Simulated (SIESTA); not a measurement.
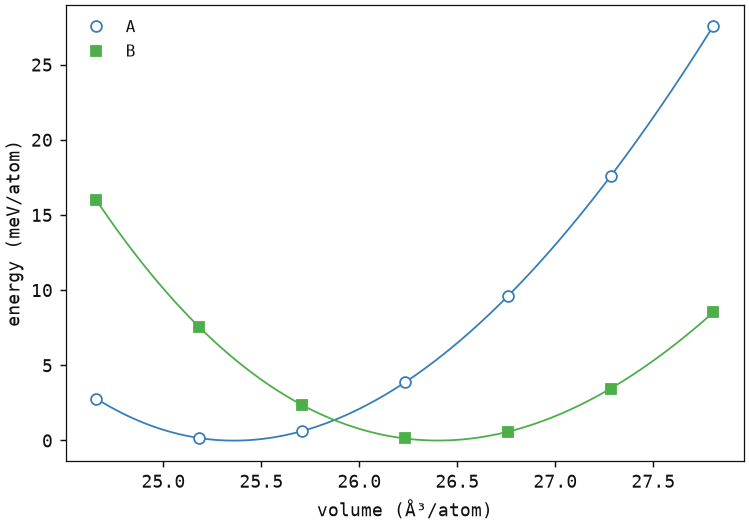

The figure compares two calculations of the energy against volume, each curve from its own zero. The first is for MgBr₂, space group P-3m1 (No. 164).

The cell holds 3 atoms.

Computed with SIESTA 5.4.2: DFT in numerical atomic orbitals with pseudopotentials, no spin polarisation; energies at scaled volumes of the given cell, shape and fractions fixed, counted from the fit's minimum, third-order Birch-Murnaghan fit. Level: PBEsol.

k mesh 8×8×5; occupations Fermi–Dirac; smearing width 0.05 eV; potentials PseudoDojo 0.4 standard, converted to PSML, two zetas on semicore shells; program settings basis DZP, mesh cutoff 800 Ry.

In the second, the level changes from PBEsol to LDA.

### Which of A and B is the second calculation, and what did the change do?

A. The equilibrium volume falls from 26.40 to 25.36 Å³/atom (−3.9 %) and the bulk modulus rises from 39.8 to 43.8 GPa (+10 %).

For both, limits of the calculation: mulliken charges of long orbitals; the atomic fractions, and in a volume scan the shape, are frozen while scaling, which makes layered, chain and framework solids too stiff.

V0 and the bulk modulus come from third-order Birch–Murnaghan fits.

Wall times with 3 atoms in the input: PBEsol single point (7 runs), 27 to 29 s each; LDA single point (7 runs), 63 to 70 s each; PBEsol equation of state, 3.3 min; LDA equation of state, 7.8 min. They ran on one thread of Arm Neoverse V1 or Intel Xeon at 2.5 GHz (Skylake/Cascade Lake). The times give a sense of scale, and aren't a controlled comparison. The hosts were shared with other jobs.
